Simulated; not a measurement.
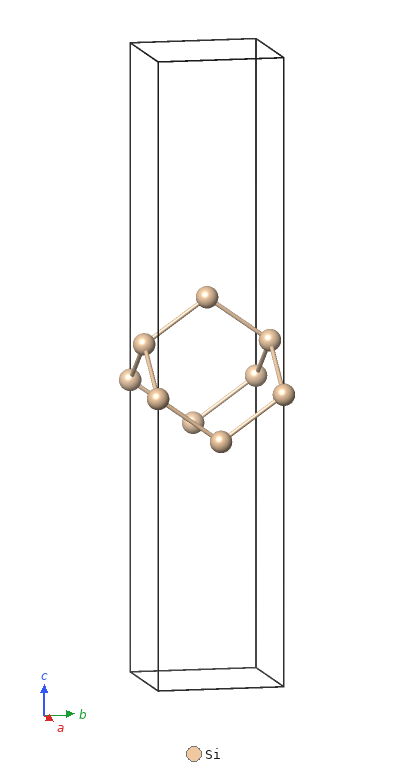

The figure gives a ball-and-stick picture of the atoms, viewed slightly off an axis. The simulation cell is drawn as a box. Cell: a = 3.868 Å, b = 3.868 Å, c = 19.102 Å, α = 90.00°, β = 90.00°, γ = 90.00°.

- The element is silicon.
- The cell holds four atoms.
- Si takes two kinds of site: two a cell with two Si in a bent arrangement at about 2.4 Å; two a cell with four Si in a tetrahedral arrangement at about 2.4 Å.
- The contacts within bonding distance build Si layers parallel to (001).

The cell started as a structure based on an entry of the Crystallography Open Database, from which, or from its relaxed cell, a slab was cut. Earlier steps of the study, as a rule a relaxation of our own, may have changed the cell and positions, so they can lie some per cent off the listed ones. The program was used for an electronic-structure calculation on it.

Cost: the PBE single point behind this (4 atoms in its input) took 8.4 s (wall time) on one thread of Intel Xeon Platinum 8259CL (Skylake/Cascade Lake), with a peak memory of 0.45 GiB. The host was shared with other jobs. The program was a development build.
